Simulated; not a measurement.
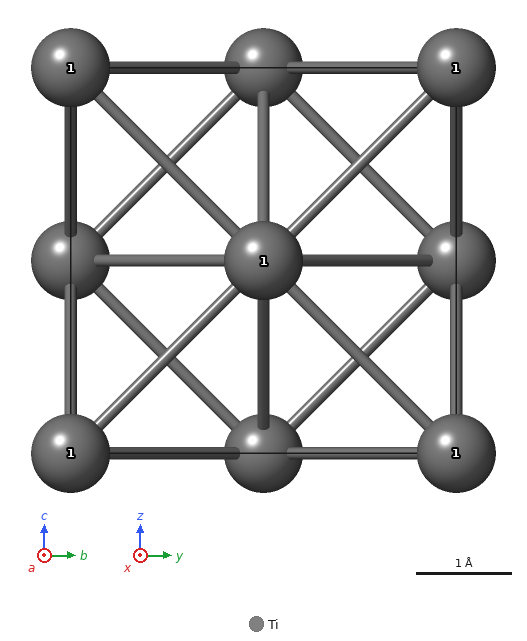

Energy scan for solid Ti (Fm-3m), in which the cell is strained equally along x and y and separately along z, with the atoms kept at their fractional coordinates. x, y and z are the Cartesian axes of the input. The picture shows the reference cell. Style: ball-and-stick. Shown: the conventional cell (4 times the calculation's cell), along the a axis. Lengths and directions refer to the drawn axes.

Computed with an electronic-structure code, DFT PBEsol, scalar-relativistic, plane waves, PAW. Set-up: plane-wave cutoff 420 eV; k-point mesh 20 × 20 × 20; occupations gaussian; smearing width 0.15 eV; no spin polarisation. Energies (free energies at the smearing named) are counted from the cell as listed in its source, which wasn't relaxed.

Input
```yaml
crystal:
  lattice:
    - [0.0, 2.03, 2.03]
    - [2.03, 0.0, 2.03]
    - [2.03, 2.03, 0.0]
  atoms:
    - { symbol: Ti, position: [0.0, 0.0, 0.0] }
basis:
  ecutwfc: 420
kpoints:
  mp_grid: { grid: [20, 20, 20] }
hamiltonian:
  xc: pbesol
scf:
  occupations: { method: gaussian, width: 0.15 }
output:
  forces: true
  stress: true
  eigenvalues: true
```

Command:
```bash
dft run input.yaml --threads 1 --pin off --max-ram 2560MiB --backend cpu --events-out ev --progress --plain --runs-dir out
```

Predict the energy profile on a grid with rows −0.050, −0.025, 0.000, 0.025, 0.050 and columns −0.050, −0.025, 0.000, 0.025, 0.050 (strain along x and y; strain along z).

Answer. Rows: strain along x and y; columns: strain along z; values in meV/atom.

```csv
,−0.050,−0.025,0.000,0.025,0.050
−0.050,146.0,99.8,65.2,41.0,26.1
−0.025,62.3,33.2,14.8,6.2,6.3
0.000,17.4,3.9,0.0,5.1,18.2
0.025,6.6,7.1,16.4,33.7,58.3
0.050,25.2,38.7,59.8,88.1,122.8
```

In pairs of (strain along x and y; strain along z): the lowest computed point lies at (0.000, 0.000) (0.0 meV/atom), the highest at (−0.050, −0.050) (146.0 meV/atom). The valley is tilted: raising the in-plane strain is made harder by raising the strain along z. Over the ranges scanned the energy rises more along the first axis, the in-plane strain. The pressure runs from −13.1 GPa at (0.050, 0.050) to 22.3 GPa at (−0.050, −0.050).

Cost: 25 of the runs behind this (PBEsol single point) took 3.2 to 19 s of wall time each (median 13 s), on one thread of Arm Neoverse V1 or Intel Xeon at 2.5 GHz (Skylake/Cascade Lake). The hosts were shared, and the program was a development build.
